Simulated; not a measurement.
**Single-point calculation, with input and output: Al23BiAs24 (charge +1) (part 1 of 2)**

The run: single-point calculation of Al23BiAs24 (defect cell, 48 atoms in the cell, total charge +1). Method and program: DFT, PBE, plane waves, PAW, spin-polarised.

The structure derives from a Materials Project entry.

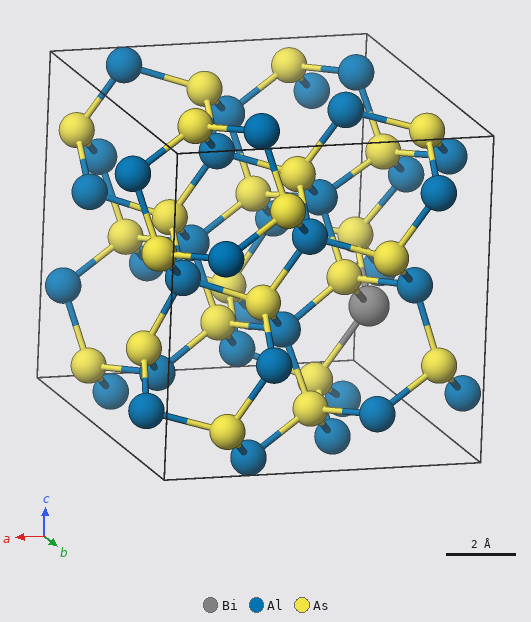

Fig. 1: The structure (ball-and-stick view of the cell of the calculation, seen at an oblique angle).

**Key numbers**

| quantity | value |
| --- | --- |
| outcome | converged |
| electrons treated | 443 |
| free energy | −141334.3026 eV |
| Fermi energy | 6.808 eV |
| gap on the k-point mesh | none (metallic) |
| net moment of the cell | 0.50 μB |
| integrated absolute moment | 0.55 μB |
| largest force (length of the vector) | 0.025 eV/Å |
| hardware | 4 threads of Arm Neoverse V1, 24 GiB of memory available, shared host |
| wall time | 1.7 min (CPU time 5.9 min) |
| peak memory | 5.2 GiB |

Settings noted for this run: basis.ecutwfc set to 450 eV (from 420); scf.n_extra_bands set to 1. Spin–orbit coupling is left out, which matters for Bi.

**Input file**
```yaml
crystal:
  lattice:
    - [4.0416538597, 7.0003498317, 6.6411715163]
    - [-8.0833077195, 0.0, 6.6411715163]
    - [4.0416538597, -7.0003498317, 6.6411715163]
  atoms:
    - { symbol: Bi, position: [0.1647509503, 0.4980842836, 0.3314176169], spin: 0.2 }
    - { symbol: Al, position: [0.5002733645, 0.8336066978, 0.6669400312] }
    - { symbol: Al, position: [0.3368748982, 0.673485374, -0.0039334049] }
    - { symbol: Al, position: [0.3401520407, 0.1627332618, 0.5035415649] }
    - { symbol: Al, position: [0.1668037143, -1.14607e-05, 0.8342664598] }
    - { symbol: Al, position: [0.5066588355, 0.3287038146, 0.1653569913] }
    - { symbol: Al, position: [0.8293999284, 0.6702082316, 0.5068187074] }
    - { symbol: Al, position: [0.6675997932, 0.5001370476, 0.8333218726] }
    - { symbol: Al, position: [-0.0013096753, 0.8399921689, 0.162037148] }
    - { symbol: Al, position: [0.666655206, 0.0009331265, 0.333470381] }
    - { symbol: Al, position: [-0.0046295187, 0.332023658, 0.6733255022] }
    - { symbol: Al, position: [0.8349739972, 0.1683073306, 0.0016406639] }
    - { symbol: Al, position: [0.3352140461, 0.4977206372, 0.6729574146] }
    - { symbol: Al, position: [0.6672947848, 0.8347666826, -0.0008100219] }
    - { symbol: Al, position: [0.506290748, 0.6685473794, 0.3310539705] }
    - { symbol: Al, position: [0.5014333493, 0.1658566447, 0.8339614515] }
    - { symbol: Al, position: [0.3336485065, 0.0005810731, 0.1667777109] }
    - { symbol: Al, position: [0.6672477398, 0.3334443776, 0.5003151731] }
    - { symbol: Al, position: [0.0001110443, 0.6669818398, 0.8339144064] }
    - { symbol: Al, position: [0.8273011499, 0.4991461946, 0.1629037074] }
    - { symbol: Al, position: [0.1643873038, 0.8396240813, 0.5018807127] }
    - { symbol: Al, position: [0.8325233114, 0.0006281182, 0.6681000159] }
    - { symbol: Al, position: [0.1658128613, 0.3295703741, -0.0060321834] }
    - { symbol: Al, position: [-0.0037629593, 0.1606344832, 0.332479528] }
    - { symbol: As, position: [0.3043009986, 0.6376343319, 0.4709676652], spin: 0.2 }
    - { symbol: As, position: [0.6247505655, 0.9580838988, 0.7914172322] }
    - { symbol: As, position: [0.4595920146, 0.7932845948, 0.1253161077] }
    - { symbol: As, position: [0.4599512614, 0.2919827744, 0.6262586813] }
    - { symbol: As, position: [0.2929779235, 0.1229388266, 0.9578395878] }
    - { symbol: As, position: [0.6231122016, 0.4567685883, 0.292415659] }
    - { symbol: As, position: [0.958649441, 0.792925348, 0.6266179281] }
    - { symbol: As, position: [0.7911729211, 0.6263112569, 0.95627216] }
    - { symbol: As, position: [0.1257489923, 0.9564455349, 0.2901019216] }
    - { symbol: As, position: [0.7896054933, 0.1245062544, 0.4596445902] }
    - { symbol: As, position: [0.123435255, 0.4590823257, 0.7897788683] }
    - { symbol: As, position: [0.9605302105, 0.2938635438, 0.1271968772] }
    - { symbol: As, position: [0.4608036083, 0.6257270417, 0.7912381028] }
    - { symbol: As, position: [0.7897395416, 0.9613753462, 0.1243645693] }
    - { symbol: As, position: [0.6245714362, 0.7941369416, 0.459060375] }
    - { symbol: As, position: [0.6280420128, 0.291031236, 0.9564062083] }
    - { symbol: As, position: [0.4578254334, 0.1245105001, 0.2919837154] }
    - { symbol: As, position: [0.7911771667, 0.4586503821, 0.6244921001] }
    - { symbol: As, position: [0.1253170488, 0.7911587668, 0.9578438334] }
    - { symbol: As, position: [0.9322359414, 0.6412264109, 0.2874370902], spin: 0.2 }
    - { symbol: As, position: [0.2923937084, 0.9579047695, 0.627470275] }
    - { symbol: As, position: [0.9576979027, 0.123072875, 0.7947086795] }
    - { symbol: As, position: [0.3078930776, 0.4541037568, 0.098902608], spin: 0.2 }
    - { symbol: As, position: [0.1207704235, 0.2655692747, 0.4745597443], spin: 0.2 }
  host:
    lattice:
      - [4.0416538597, 0.0, 0.0]
      - [-2.0208269299, 3.5001749158, 0.0]
      - [0.0, 0.0, 6.6411715163]
    atoms:
      - { symbol: Al, position: [0.3333333333, 0.6666666667, 0.0006951204] }
      - { symbol: Al, position: [0.6666666667, 0.3333333333, 0.5006951204] }
      - { symbol: As, position: [0.3333333333, 0.6666666667, 0.3753048796] }
      - { symbol: As, position: [0.6666666667, 0.3333333333, 0.8753048796] }
total_charge: 1
basis:
  ecutwfc: "450 eV"
  xc_grid: 2
kpoints:
  mp_grid: { grid: [2, 2, 2], shift: [0.5, 0.5, 0.5] }
hamiltonian:
  xc: pbe
scf:
  occupations: { method: gaussian, width: 0.01 }
  n_extra_bands: 1
output:
  forces: true
  eigenvalues: true
magnetization:
  spin_polarized: true
```

Launch command:
```bash
dft run input.yaml --threads 4 --pin off --max-ram 6144MiB --backend cpu --events-out ev --progress --plain --runs-dir out
```

**What the program printed**
```
Warning: the band count 223 (scf.n_extra_bands) hosts the net moment |M| = 1.0000 μB (N_el = 443) but caps the reachable moment at 2·n_bands − N_el = 3.0000 μB, below the 270 bands that the automatic rule leaves for it — a moment growing past the seed, or the majority channel's smearing tail, pins there with fewer empty majority states than that count leaves; raise or omit scf.n_extra_bands unless the cap is intended
scf.n_extra_bands = 1 over 222 filled bands (N_el = 443.0): the run solves 223 bands
Engine: dft, aarch64-unknown-linux-gnu
Pseudopotentials: kind: paw
Pseudopotential: Bi, paw, valence charge 15, recommended cutoff 420 eV (normal), Bi.paw
Pseudopotential: Al, paw, valence charge 3, recommended cutoff 420 eV (normal), Al.paw
Pseudopotential: As, paw, valence charge 15, recommended cutoff 420 eV (normal), As.paw
Functional definition: PBE
  parameter kappa = 0.804
  parameter beta = 0.06672455060314922
  exchange = pbe_x(kappa = kappa, mu = beta*pi^2/3)
  correlation = pbe_c(beta = beta)
Crystal: 48 atoms, lattice volume = 1127.392 Å³
Basis set: ecut = 450 eV, 24359 PW (Γ), exchange–correlation on 150×150×150 points (8 copies of the dense FFT grid, shifted against one another)
Bands: 223, of which v1, the nominal top of the filled ones, is band 222 counted from 1 (221 counted from 0)
Symmetry: 3 space group operations
Space group: R3 (ITA 146), of the structure as read, at distance tolerance 1.0e-4 Å
Magnetic group: BNS 146.10 (UNI 1240), of the structure as read, at distance tolerance 1.0e-4 Å
k-points: 2 of 8 (time reversal used)
Non-local potential: Bi, projectors of the file, l = 0: 2, l = 1: 2, l = 2: 2, l = 3: 2
Non-local potential: Al, projectors of the file, l = 0: 2, l = 1: 2, l = 2: 1
Non-local potential: As, projectors of the file, l = 0: 2, l = 1: 2, l = 2: 3, l = 3: 1
PAW form: soft (Blöchl's): semilocal exchange-correlation on the pseudo side does not see the compensation charge
PAW one-centre angular grid: Bi, 590 points (default); XC on 64 Gauss nodes
PAW one-centre angular grid: Al, 110 points (default); XC on 64 Gauss nodes
PAW one-centre angular grid: As, 590 points (default); XC on 64 Gauss nodes
Initial density: superposition of atomic densities (chi_scale 0.1, normalization cell)
Starting moments: Σ|m| = 1 μB on 5 of 48 sites
Initial wavefunctions: pseudopotential atomic-orbital guess
Functional: x = pbe(κ = 0.804, μ = 0.2195149727645171), c = pbe(β = 0.06672455060314922)
SCF iter   1: F=—  HF=-141341.077957 eV  |F-HF|=—  |Δ(HF+E_count)|=         —  Δρ=1.99e-2 (↑1.96e-2 ↓1.99e-2)  dr2=2.68e1  dr2_m=2.07e-1  M=0.500 μB ∫|m|=0.512 μB  β_m=0.30  ethr=3.10e-3  ⟨swp⟩=6.0  Hψ=3820  notcnv=0
preconditioner: auto → Resta (q_TF=auto, 2.335 Å⁻¹)  ε∞=6.3  [insulator: Δε(μ)=0.049 eV  Ē_g=6.689 eV  σ=0.010 eV  W_gap=0.67  n_scr=232 (ndim 8)  ℏωp=15.4 eV  f_vac=0.000  D(μ)=38.57/eV (n_scr^D=292)  ε∞_Penn≈6.3]
spin=Collinear: Resta preconditioning applied to the charge; magnetization (m = ρ↑ − ρ↓) channel mixes plain (no charge-response kernel on spin).
SCF iter   2: F=—  HF=-141337.713246 eV  |F-HF|=—  |Δ(HF+E_count)|=    3.36e0  Δρ=1.48e-2 (↑1.46e-2 ↓1.48e-2)  dr2=1.41e1  dr2_m=1.03e-1  M=0.500 μB ∫|m|=0.515 μB  β_m=0.30  ethr=3.10e-3  ⟨swp⟩=2.0  Hψ=1189  notcnv=0
SCF iter   3: F=—  HF=-141334.254871 eV  |F-HF|=—  |Δ(HF+E_count)|=    3.46e0  Δρ=4.46e-3 (↑4.13e-3 ↓4.46e-3)  dr2=6.59e-1  dr2_m=5.10e-2  M=0.500 μB ∫|m|=0.519 μB  β_m=0.30  ethr=3.10e-3  ⟨swp⟩=6.8  Hψ=1596  notcnv=0
SCF iter   4: F=—  HF=-141334.204714 eV  |F-HF|=—  |Δ(HF+E_count)|=   5.02e-2  Δρ=2.57e-3 (↑2.30e-3 ↓2.57e-3)  dr2=1.76e-1  dr2_m=2.52e-2  M=0.500 μB ∫|m|=0.525 μB  β_m=0.30  ethr=1.49e-4  ⟨swp⟩=2.8  Hψ=1942  notcnv=0
SCF iter   5: F=—  HF=-141334.285953 eV  |F-HF|=—  |Δ(HF+E_count)|=   8.12e-2  Δρ=1.34e-3 (↑1.34e-3 ↓1.34e-3)  dr2=3.01e-2  dr2_m=1.26e-2  M=0.500 μB ∫|m|=0.529 μB  β_m=0.30  ethr=3.97e-5  ⟨swp⟩=4.5  Hψ=1315  notcnv=0
SCF iter   6: F=—  HF=-141334.300936 eV  |F-HF|=—  |Δ(HF+E_count)|=   1.50e-2  Δρ=9.31e-4 (↑9.31e-4 ↓8.03e-4)  dr2=7.18e-3  dr2_m=6.26e-3  M=0.500 μB ∫|m|=0.534 μB  β_m=0.30  ethr=6.79e-6  ⟨swp⟩=3.0  Hψ=1789  notcnv=0
Mixer restart at iter 6: flushing history
spin-set hold released at iteration 6 (site moments contracting): the magnetisation degrees of freedom join the quasi-Newton model from the next iteration; the mixer history was flushed
SCF iter   7: F=—  HF=-141334.296698 eV  |F-HF|=—  |Δ(HF+E_count)|=   4.24e-3  Δρ=6.43e-4 (↑6.43e-4 ↓5.80e-4)  dr2=3.81e-3  dr2_m=3.12e-3  M=0.500 μB ∫|m|=0.537 μB  β_m=0.48  ethr=1.62e-6  ⟨swp⟩=2.0  Hψ=1784  notcnv=0
SCF iter   8: F=—  HF=-141334.299838 eV  |F-HF|=—  |Δ(HF+E_count)|=   3.14e-3  Δρ=2.09e-4 (↑2.09e-4 ↓2.01e-4)  dr2=1.21e-3  dr2_m=2.62e-4  M=0.500 μB ∫|m|=0.545 μB  β_m=0.65  ethr=8.61e-7  ⟨swp⟩=2.0  Hψ=1784  notcnv=0
SCF iter   9: F=—  HF=-141334.301848 eV  |F-HF|=—  |Δ(HF+E_count)|=   2.01e-3  Δρ=5.26e-5 (↑5.26e-5 ↓5.19e-5)  dr2=2.17e-4  dr2_m=4.35e-6  M=0.500 μB ∫|m|=0.552 μB  β_m=0.83  ethr=2.73e-7  ⟨swp⟩=2.0  Hψ=1284  notcnv=0
SCF iter  10: F=—  HF=-141334.302272 eV  |F-HF|=—  |Δ(HF+E_count)|=   4.24e-4  Δρ=7.04e-6 (↑7.04e-6 ↓6.67e-6)  dr2=2.94e-6  dr2_m=1.03e-7  M=0.500 μB ∫|m|=0.554 μB  β_m=0.91  ethr=4.90e-8  ⟨swp⟩=2.0  Hψ=1280  notcnv=0
SCF iter  11: F=—  HF=-141334.302567 eV  |F-HF|=—  |Δ(HF+E_count)|=   2.95e-4  Δρ=2.67e-6 (↑2.67e-6 ↓2.34e-6)  dr2=2.63e-7  dr2_m=2.19e-8  M=0.500 μB ∫|m|=0.554 μB  β_m=0.89  ethr=6.63e-10  ⟨swp⟩=2.2  Hψ=1778  notcnv=0
SCF iter  12: F=—  HF=-141334.302567 eV  |F-HF|=—  |Δ(HF+E_count)|=   7.32e-8  Δρ=1.29e-6 (↑1.22e-6 ↓1.29e-6)  dr2=7.31e-8  dr2_m=5.49e-9  M=0.500 μB ∫|m|=0.554 μB  β_m=0.82  ethr=2.26e-11  ⟨swp⟩=8.2  Hψ=4302  notcnv=0
SCF iter  13: F=—  HF=-141334.302567 eV  |F-HF|=—  |Δ(HF+E_count)|=   5.36e-9  Δρ=5.59e-7 (↑5.21e-7 ↓5.59e-7)  dr2=1.56e-8  dr2_m=1.02e-9  M=0.500 μB ∫|m|=0.554 μB  β_m=0.91  ethr=1.65e-11  ⟨swp⟩=3.2  Hψ=2682  notcnv=0
SCF iter  14: F=-141334.302567 eV  HF=-141334.302567 eV  |F-HF|=3.20e-10  |Δ(HF+E_count)|=   8.85e-9  Δρ=1.35e-7 (↑1.27e-7 ↓1.35e-7)  dr2=1.11e-9  dr2_m=4.03e-11  M=0.500 μB ∫|m|=0.554 μB  ethr=3.51e-12  ⟨swp⟩=3.0  Hψ=2678  notcnv=0
SCF 1 converged in 14 iterations: F = -141334.302567 eV  dr2 = 1.11e-9
  greatest PAW one-centre occupation: 0.999 electrons in one spin orbital (limit 2), on the As atom at site 24 (counted from 0), in its partial waves of l = 2
```

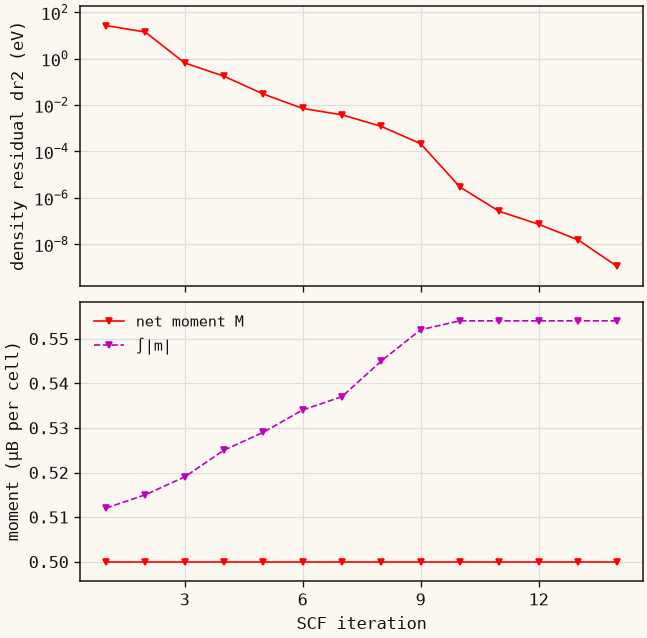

Fig. 2: Convergence of the self-consistent field: density residual dr2 and magnetic moment against the SCF iteration. The residual falls at every step. The net moment stays at 0.5 μB per cell.

```
SCF converged after 14 iterations
Magnetization: 0.5000 μB (221.7500 up, 221.2500 down)
Absolute magnetization: 0.5499 μB (∫|ρ↑−ρ↓|, with the PAW one-centre terms)
Spin contamination: 0.0008 ħ² per cell (⟨S²⟩ above its minimum at these occupations)
Per-site moments (μB) at R_I (Å): [(0.026985929652948555, 1.1446297102765315), (0.00306800394852316, 1.0167498814381957), (0.00042889894382100864, 1.012943430226804), (0.00042889894382080427, 1.0129434302268037), (0.0012932914985019136, 1.0175171103629104), (0.0001586756380341993, 1.0139174849118258), (0.0004288989438209355, 1.0129434302268039), (0.0012932914985019936, 1.01751711036291), (0.00015867563803382068, 1.0139174849118262), (0.0012932914985018988, 1.0175171103629108), (0.00015867563803413865, 1.0139174849118258), (0.003228588695149404, 1.0158852559544036), (0.0003059624568374222, 1.016605309462809), (0.00029062079955111353, 1.0174060027180112), (0.0003059624568374085, 1.0166053094628091), (0.0002906207995512136, 1.0174060027180118), (0.0002771185522430176, 1.0182371055733999), (0.0002771185522429469, 1.0182371055734), (0.00027711855224291695, 1.0182371055734003), (0.0007421989964041157, 1.0146429076634154), (0.00030596245683748967, 1.016605309462809), (0.0002906207995512273, 1.017406002718012), (0.0007421989964039326, 1.0146429076634156), (0.0007421989964038483, 1.0146429076634154), (0.03741353290573853, 1.0196304112137295), (-0.00016521046826503704, 1.0174060027180112), (0.0002880331515934312, 1.0166053094628091), (0.000288033151593235, 1.016605309462809), (0.00043536757749488566, 1.0146429076634156), (0.0006247855565029511, 1.0157038333035648), (0.00028803315159353827, 1.016605309462809), (0.0004353675774951574, 1.0146429076634154), (0.000624785556502939, 1.0157038333035648), (0.0004353675774950675, 1.0146429076634154), (0.0006247855565028034, 1.0157038333035648), (0.001814493096670699, 1.0211061848570415), (0.005691305804414604, 1.012943430226804), (0.0037079630891530234, 1.0139174849118262), (0.005691305804414671, 1.0129434302268039), (0.0037079630891529445, 1.0139174849118258), (0.0006721319755371268, 1.0166643851385868), (0.000672131975537091, 1.0166643851385864), (0.0006721319755373766, 1.0166643851385868), (0.04224517809247241, 1.0162711538846507), (0.0056913058044142815, 1.0129434302268037), (0.0037079630891530568, 1.0139174849118258), (0.042245178092472045, 1.016271153884651), (0.04224517809247199, 1.0162711538846507)]
Free energy (F): -141334.302567 eV
Harris-Foulkes:  -141334.302567 eV  (|F-HF|=3.20e-10)
Internal energy: -141334.300639 eV  (E = F + TS)
E sigma→0 (E₀):  -141334.301603 eV
Entropy (-TS):   -0.001928 eV (-0.040 meV/atom)
Fermi energy:    6.808394 eV
--- Per-component energies (eV) ---
  E_band       = -6613.951279
  E_kinetic    = 3296.434519
  E_local      = -52876.086390  (includes V_loc(G=0)·N_el)
  E_nonlocal   = -15290.938850
  E_hartree    = 27887.813862
  E_xc         = -2954.324526
  E_vxc        = -2697.355434  (∫ρ·V_xc dr)
  E_paw        = -65468.798738  (= ΣΔE_a)
  E_vpaw       = 5178.366831  (= ΣTr[D̂ρ^β])
  E_aug_tail   = -0.000304  (compensation charges beyond the density's cutoff)
  E_ewald      = -35928.400211
  E_smearing   = -0.001928  (= −TS)
  E_closure    = 0.000000  (closes the sum)
  E_deformation_potential = 12.726931  (in the stress; not in F)
  Σ components = -141334.302567   (vs F -141334.302567, Δ=0.00e0)
```
